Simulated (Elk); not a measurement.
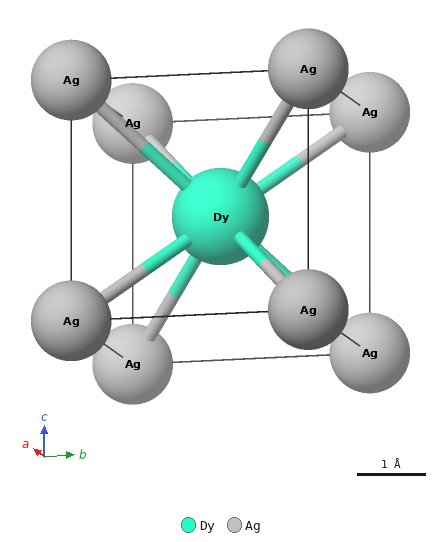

The structure as given in the input (ball-and-stick view of the cell of the calculation, seen at an oblique angle). Near neighbours in the crystal (not all of them lie inside the picture): Dy has 8 Ag at 3.14 Å; Ag has 8 Dy at 3.14 Å.

## DyAg: single-point calculation (part 1 of 2)

- system: DyAg (Pm-3m, 2 atoms in the cell)
- method: DFT, PBE, all-electron APW+lo, Dirac cores, scalar-relativistic bands, spin-polarised (Elk 11.2.3 (patched build))

The structure derives from an entry of the Crystallography Open Database. The run did not end well. It belongs to a series of runs on one base structure; here: settings varied at random.

Input file (elk.in)
```
tasks
  0
  110
  115
  15
  10
  21
  33
  43
  53
  73

xctype
  20

rgkmax
  7

gmaxvr
  10

lmaxapw
  8

lmaxo
  6

lmaxi
  2

nrmtscf
  2.5

nempty
  6

epspot
  1e-05

epsengy
  0.0001

maxscl
  60

swidth
  0.002

stype
  3

lradstp
  2

mixtype
  1

hmaxvr
  4

reducebf
  0.5

spinpol
  .true.

tforce
  .true.

lorbcnd
  .true.

spincore
  .true.

sppath
  './'

avec
  6.84647774952 0.00000000000 0.00000000000
  0.00000000000 6.84647774952 0.00000000000
  0.00000000000 0.00000000000 6.84647774952

atoms
  2
  'Dy.in'
  1
  0.500000000000 0.500000000000 0.500000000000   0.000 0.000 -1.000
  'Ag.in'
  1
  0.000000000000 0.000000000000 0.000000000000   0.000 0.000 0.000

ngridk
  5 5 5

wplot
  120 100 1
  -0.55 0.3

plot1d
  8 30
  0.0000000000 0.0000000000 0.0000000000
  0.0000000000 0.5000000000 0.0000000000
  0.5000000000 0.5000000000 0.0000000000
  0.0000000000 0.0000000000 0.0000000000
  0.5000000000 0.5000000000 0.5000000000
  0.0000000000 0.5000000000 0.0000000000
  0.5000000000 0.5000000000 0.5000000000
  0.5000000000 0.5000000000 0.0000000000

plot3d
  0 0 0
  1 0 0
  0 1 0
  0 0 1
  19 19 19
```

Launched with:
```bash
OMP_NUM_THREADS=1 elk
```

Standard output
```
┌─────────────────────────────────┐
│ Elk code version 11.2.3 started │
└─────────────────────────────────┘

┌──────────────────┐
│ Current task : 0 │
└──────────────────┘

Info(findsymcrys): atomic basis shift (lattice) :
  0.5000000000      0.5000000000      0.5000000000
See GEOMETRY.OUT for new atomic positions

Warning(init1): few empty states an atom for a second variation :    6.000000000
 they are its basis, with spin, DFT+U, afieldc (12 by default), in Hartree-Fock and RDMFT; 30 and more for pressures

Warning(gndstate): failed to reach self-consistency after 60 loops

Warning(gndstate): forces or DFT+U at lmaxo under 8 : 6
 silicon's forces are 2 per cent off at 6: type lmaxo 8 and lmaxapw 10

Warning(gndstate): forces can be off the total's slope: 2 to 8 per cent in diamond at rgkmax 7
 and under, 4e-4 Ha/bohr in iron by PBE: check them with a larger rgkmax

┌────────────────────┐
│ Current task : 110 │
└────────────────────┘

Warning(init1): few empty states an atom for a second variation :    6.000000000
 they are its basis, with spin, DFT+U, afieldc (12 by default), in Hartree-Fock and RDMFT; 30 and more for pressures

Info(mossbauer):
 Mossbauer parameters written to MOSSBAUER.OUT

┌────────────────────┐
│ Current task : 115 │
└────────────────────┘

Info(writeefg): electric field gradient written to EFG.OUT

┌───────────────────┐
│ Current task : 15 │
└───────────────────┘

Warning(init1): few empty states an atom for a second variation :    6.000000000
 they are its basis, with spin, DFT+U, afieldc (12 by default), in Hartree-Fock and RDMFT; 30 and more for pressures

Info(writelsj):
 muffin-tin L, S and J expectation values written to LSJ.OUT

┌───────────────────┐
│ Current task : 10 │
└───────────────────┘

Warning(init1): few empty states an atom for a second variation :    6.000000000
 they are its basis, with spin, DFT+U, afieldc (12 by default), in Hartree-Fock and RDMFT; 30 and more for pressures

Info(writedos):
 Total density of states written to TDOS.OUT

 Partial density of states written to PDOS_Sss_Aaaaa.OUT
 for all species and atoms

 Spin-quantisation axis :    0.000000000       0.000000000       1.000000000

 Eigenvalues of a random matrix symmetrised with the site
 symmetries in the Yₗₘ basis written to ELMIREP.OUT for all
 species and atoms. Degenerate eigenvalues correspond to
 irreducible representations of each site symmetry group

 Interstitial density of states written to IDOS.OUT

 Fermi energy is at zero in plots

 DOS units are states/Hartree/unit cell

┌───────────────────┐
│ Current task : 21 │
└───────────────────┘

Warning(init1): few empty states an atom for a second variation :    6.000000000
 they are its basis, with spin, DFT+U, afieldc (12 by default), in Hartree-Fock and RDMFT; 30 and more for pressures

Info(bandstr):
 Band structure plot written to BAND_Sss_Aaaaa.OUT
 for all species and atoms

 Columns in the file are :
  distance, eigenvalue, total atomic character, l character (l = 0...3)

 Fermi energy is at zero in plot

 Vertex location lines written to BANDLINES.OUT

┌───────────────────┐
│ Current task : 33 │
└───────────────────┘

Info(rhoplot): 3D density plot written to RHO3D.OUT

┌───────────────────┐
│ Current task : 43 │
└───────────────────┘

Info(potplot):
 3D Coulomb potential plot written to VCL3D.OUT
 3D exchange-correlation potential plot written to VXC3D.OUT

┌───────────────────┐
│ Current task : 53 │
└───────────────────┘

Warning(init1): few empty states an atom for a second variation :    6.000000000
 they are its basis, with spin, DFT+U, afieldc (12 by default), in Hartree-Fock and RDMFT; 30 and more for pressures

Info(elfplot): 3D ELF plot written to ELF3D.OUT

┌───────────────────┐
│ Current task : 73 │
└───────────────────┘

Info(vecplot):
 3D magnetisation density written to MAG3D.OUT

┌──────────────────┐
│ Elk code stopped │
└──────────────────┘
```

INFO.OUT (set-up, first and last loops)
```
┌─────────────────────────┐
│ Elk code version 11.2.3 │
└─────────────────────────┘

All units are atomic (Hartree, Bohr, etc.)

┌─────────────────────────────────────────────────┐
│ Ground-state run starting from atomic densities │
└─────────────────────────────────────────────────┘

Lattice vectors :
   6.846477750       0.000000000       0.000000000
   0.000000000       6.846477750       0.000000000
   0.000000000       0.000000000       6.846477750

Reciprocal lattice vectors :
  0.9177252212       0.000000000       0.000000000
   0.000000000      0.9177252212       0.000000000
   0.000000000       0.000000000      0.9177252212

Unit cell volume      :    320.9235615
Brillouin zone volume :   0.7729261519

Muffin-tin inner radius fraction :   0.1000000000E-01

Nuclei treated as point charges

Species : 1 (Dy)
 parameters loaded from : Dy.in
 name : dysprosium
 nuclear charge    :   -66.00000000
 electronic charge :    66.00000000
 atomic mass :    296219.3790
 muffin-tin radius :    2.800000000
 number of radial points in muffin-tin :   1749
 inner part over the whole radius :   0.9904237772E-02
 number on inner part of muffin-tin    :   1279
 approximate nuclear radius :   0.9703601728E-04
 number of mesh points to nuclear radius :    703
 atomic positions (lattice), magnetic fields (Cartesian) :
  1 :   0.00000000  0.00000000  0.00000000    0.00000000  0.00000000 -1.00000000

Species : 2 (Ag)
 parameters loaded from : Ag.in
 name : silver
 nuclear charge    :   -47.00000000
 electronic charge :    47.00000000
 atomic mass :    196631.6998
 muffin-tin radius :    2.600000000
 number of radial points in muffin-tin :   1499
 inner part over the whole radius :   0.9969973777E-02
 number on inner part of muffin-tin    :   1091
 approximate nuclear radius :   0.8648227117E-04
 number of mesh points to nuclear radius :    586
 atomic positions (lattice), magnetic fields (Cartesian) :
  1 :   0.50000000  0.50000000  0.50000000    0.00000000  0.00000000  0.00000000

Total number of atoms per unit cell :    2
Total muffin-tin volume :    165.5744992
 ratio of muffin-tin to unit cell volume :   0.5159312655

Spin treatment :
 spin-polarised
 spin-polarised core states
 global magnetic field (Cartesian) :    0.000000000       0.000000000       0.000000000
 collinear magnetisation in z-direction

Number of Bravais lattice symmetries :   48
Number of crystal symmetries         :   48
Crystal has inversion symmetry
Real symmetric eigensolver will be used

k-point grid :      5     5     5
k-point offset :    0.000000000       0.000000000       0.000000000
k-point set is reduced with full crystal symmetry group
Total number of k-points :       10

Muffin-tin radius times maximum |G+k| :    7.000000000
 using average radius
Maximum |G+k| for APW functions       :    2.592592593
Maximum (1/2)|G+k|²                   :    3.360768176
Maximum |G| for potential and density :    10.00000000
Constant for pseudocharge density :    7
 order of it for each species :   14  14
 order of it for pair densities of each species (exact exchange by exxq0 0: 14) :   10   9
Radial integration step length :    2

G-vector grid sizes :     24    24    24
Number of G-vectors :     5449

Maximum angular momentum used for
 APW functions            :    8
 outer part of muffin-tin :    6
 inner part of muffin-tin :    2

Total nuclear charge    :   -113.0000000
Total core charge       :    74.00000000
Total valence charge    :    39.00000000
Total excess charge     :    0.000000000
Total electronic charge :    113.0000000

Effective Wigner radius, rₛ :   0.8785062390

Number of empty states         :     12
Total number of valence states :     64
Total number of core states    :     74

Conduction state local-orbitals added automatically
Third-order local-orbitals added for an l without core states : F
Total number of local-orbitals :    143

Exchange-correlation functional :     20     0     0
 Perdew-Burke-Ernzerhof, Phys. Rev. Lett. 77, 3865 (1996)
 gradient requirement :    1
 generalised gradient approximation (GGA)

Smearing type :    3
 Fermi-Dirac
Smearing width :   0.2000000000E-02
Effective electronic temperature (K) :    631.5500496

Mixing type :    1
 Adaptive linear mixing

Kohn-Sham potential initialised from atomic data

┌──────────────────────────────┐
│ Self-consistent loop started │
└──────────────────────────────┘

┌─────────────────┐
│ Loop number : 1 │
└─────────────────┘

Energies :
 Fermi                       :     0.21552665335900
 sum of occupied eigenvalues :     -10660.345312550
 electron kinetic            :      18862.443997278
 core electron kinetic       :      18447.292384302
 Coulomb                     :     -35921.302400642
 Coulomb potential           :     -29123.706480575
 nuclear-nuclear             :     -1723.6650437961
 electron-nuclear            :     -39313.166922528
 Hartree                     :      5115.5295656826
 Madelung                    :     -21359.449160354
 xc potential                :     -398.45813019958
 xc effective B-field        :    -0.65561195162103
 external B-field            :      0.0000000000000
 exchange                    :     -403.54624134925
 correlation                 :     -6.2859479770942
 electron entropic           :    -0.65981092182652E-03
 total energy                :     -17468.691252501
 (external B-field energy excluded from total)

Density of states at Fermi energy :    53.12109956
 (states/Hartree/unit cell)

Estimated indirect band gap :   0.2594828659E-02
 from k-point 5 to k-point 5
Estimated direct band gap   :   0.2594828659E-02
 at k-point 5

Charges :
 core                        :    74.00000000
 valence                     :    39.00000000
 interstitial                :    4.219729770
 muffin-tins (core leakage)
  species : 1 (Dy)
   atom 1                    :    62.47562944     (  0.5806839326E-05)
  species : 2 (Ag)
   atom 1                    :    46.30464079     ( -0.1657593245E-06)
 total in muffin-tins        :    108.7802702
 total calculated charge     :    112.9996796
 total charge                :    113.0000000
 error                       :   0.3203893443E-03

Moments :
 interstitial                :   0.1710352248
 muffin-tins
  species : 1 (Dy)
   atom 1                    :    7.006698549
  species : 2 (Ag)
   atom 1                    :  -0.1837069376E-01
 total in muffin-tins        :    6.988327855
 total moment                :    7.159363080

┌─────────────────┐
│ Loop number : 2 │
└─────────────────┘

Energies :
 Fermi                       :     0.13163759582319
 sum of occupied eigenvalues :     -10675.638775089
 electron kinetic            :      18926.497356534
 core electron kinetic       :      18437.255924794
 Coulomb                     :     -36001.013255698
 Coulomb potential           :     -29009.610776063
 nuclear-nuclear             :     -1723.6650437961
 electron-nuclear            :     -39585.992218651
 Hartree                     :      5308.6440067484
 Madelung                    :     -21496.207867667
 xc potential                :     -592.17925736689
 xc effective B-field        :    -0.21298981873662
 external B-field            :      0.0000000000000
 exchange                    :     -408.67910898042
 correlation                 :     -6.3528676581361
 electron entropic           :    -0.81861771618388E-02
 total energy                :     -17489.556061980
 (external B-field energy excluded from total)

Density of states at Fermi energy :    698.6132225
 (states/Hartree/unit cell)

Estimated indirect band gap :   0.1027551007E-03
 from k-point 9 to k-point 1
Estimated direct band gap   :   0.3667338153E-03
 at k-point 1

Charges :
 core                        :    74.00000000
 valence                     :    39.00000000
 interstitial                :    2.770376534
 muffin-tins (core leakage)
  species : 1 (Dy)
   atom 1                    :    64.81256346     (  0.4342497270E-05)
  species : 2 (Ag)
   atom 1                    :    45.41706001     ( -0.1657727609E-06)
 total in muffin-tins        :    110.2296235
 total calculated charge     :    112.9997579
 total charge                :    113.0000000
 error                       :   0.2420880700E-03

Moments :
 interstitial                :   0.1154458168
 muffin-tins
  species : 1 (Dy)
   atom 1                    :    3.966245904
  species : 2 (Ag)
   atom 1                    :   0.1486737374E-01
 total in muffin-tins        :    3.981113277
 total moment                :    4.096559094

RMS change in Kohn-Sham potential (target) :    2.661170704     (  0.1000000000E-04)
Absolute change in total energy (target)   :    20.86480948     (  0.1000000000E-03)

[... loops left out ...]

┌──────────────────┐
│ Loop number : 59 │
└──────────────────┘
```

Run time: the Elk run behind this (2 atoms in its input) lasted 5.2 min of wall time on one thread of Arm Neoverse N1. The host was shared, so the time is rough.
